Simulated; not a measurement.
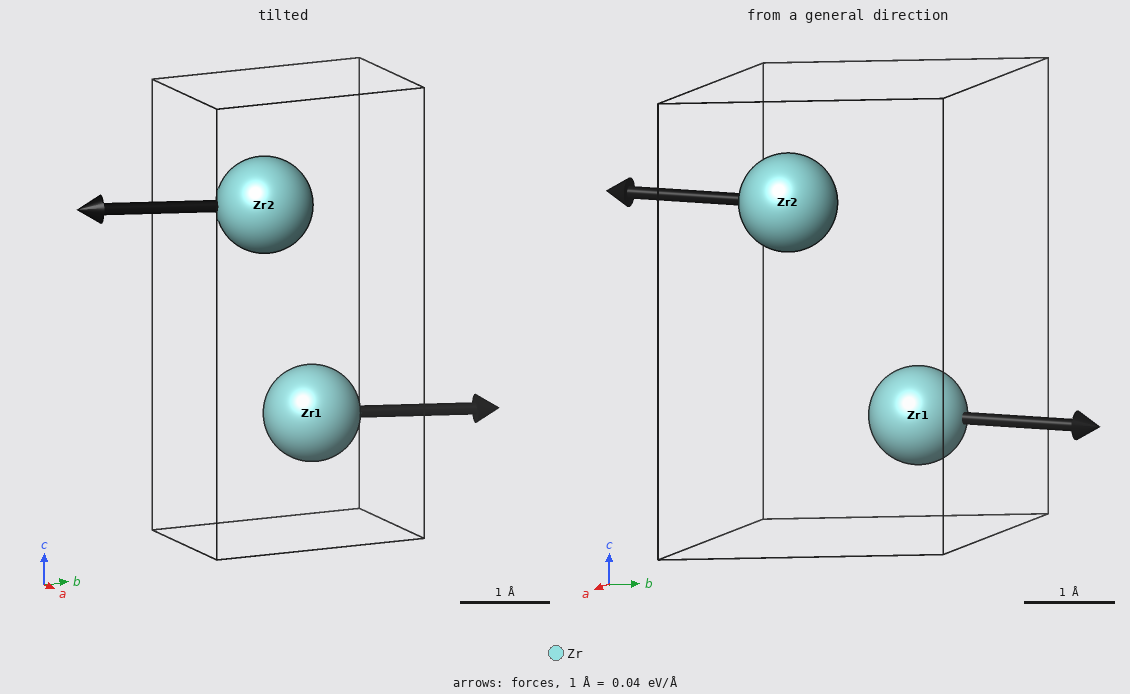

Spheres-only drawing of the structure, looking slightly off an axis and from a general direction. One simulation cell is framed, with atoms on its boundary repeated. The arrows are the computed forces on the atoms.

System: Zr. Level of theory: DFT PBE, scalar-relativistic, plane waves, PAW. Settings were an energy cutoff of 420 eV, k-grid 18×18×10, Gaussian smearing of 0.15 eV, no spin polarisation.

### Has this structure been optimised to equilibrium?

No. The atoms still feel forces of up to about 0.067 eV/Å, above a usual threshold of 0.01 to 0.03 eV/Å.

### Which atom is furthest from force balance?

Zr1 and Zr2, about 0.067 eV/Å.

It derives from a structure as deposited in the Crystallography Open Database. The cell was then strained or its atoms displaced on purpose. A calculation with the program used it as input.

The PBE single point behind this (2 atoms in its input) took 40 s on one thread (processor not recorded). The program was a development build.
